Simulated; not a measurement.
A periodic structure is given below.

```
CELL_PARAMETERS angstrom
5.78835 0.00000 0.00000
0.00000 5.78835 0.00000
0.00000 0.00000 8.34991
ATOMIC_POSITIONS crystal
Sr 0.50000 0.00000 0.25000
Sr 0.00000 0.50000 0.25000
Hf 0.50000 0.50000 0.00000
Hf 0.00000 0.00000 0.00000
O 0.19525 0.69525 0.00000
O 0.30475 0.19525 0.00000
O 0.69525 0.80475 0.00000
O 0.80475 0.30475 0.00000
O 0.50000 0.50000 0.25000
O 0.00000 0.00000 0.25000
Sr 0.00000 0.50000 0.75000
Sr 0.50000 0.00000 0.75000
Hf 0.00000 0.00000 0.50000
Hf 0.50000 0.50000 0.50000
O 0.69525 0.19525 0.50000
O 0.80475 0.69525 0.50000
O 0.19525 0.30475 0.50000
O 0.30475 0.80475 0.50000
O 0.00000 0.00000 0.75000
O 0.50000 0.50000 0.75000
```

**Summarise the structure in words.**

It has the composition SrHfO₃. Its lattice is body-centred tetragonal, its space group I4/mcm (No. 140). Atoms per cell: 20 (4 Sr, 4 Hf, 12 O). Counting contacts within bonding distance, the coordination numbers are Sr 12, Hf 6 and O 6.

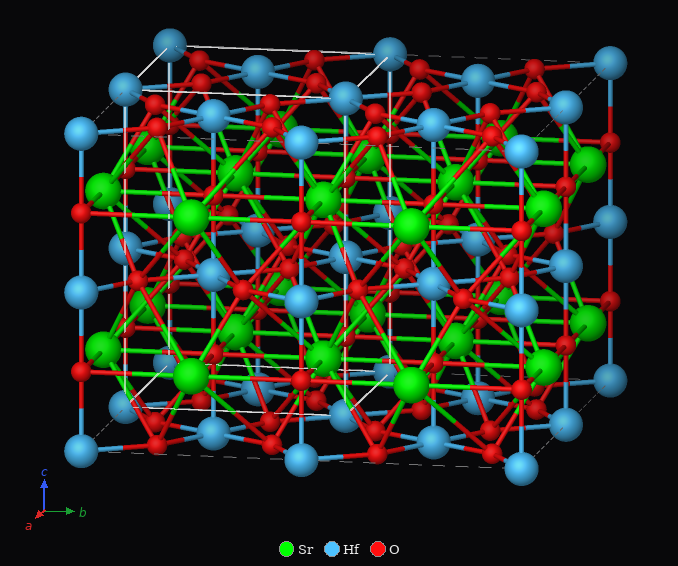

We look at a ball-and-stick model of the crystal slightly off an axis. The solid frame is a single conventional unit cell within a 2×2×1 block.

Origin of the cell: a structure listed in the Materials Project. A relaxation with the program, DFT PBE, scalar-relativistic, plane waves, PAW gave the geometry drawn.

The PBE cell relaxation behind this (10 atoms in its input) needed 27 s of wall time on 8 threads of Arm Neoverse V1, with a peak memory of 0.84 GiB. The command was `dft run input.yaml --threads 8 --pin off --max-ram 16384MiB --backend cpu --events-out ev --progress --plain --runs-dir out`. The host was shared, so the time is rough. The program was a development build.
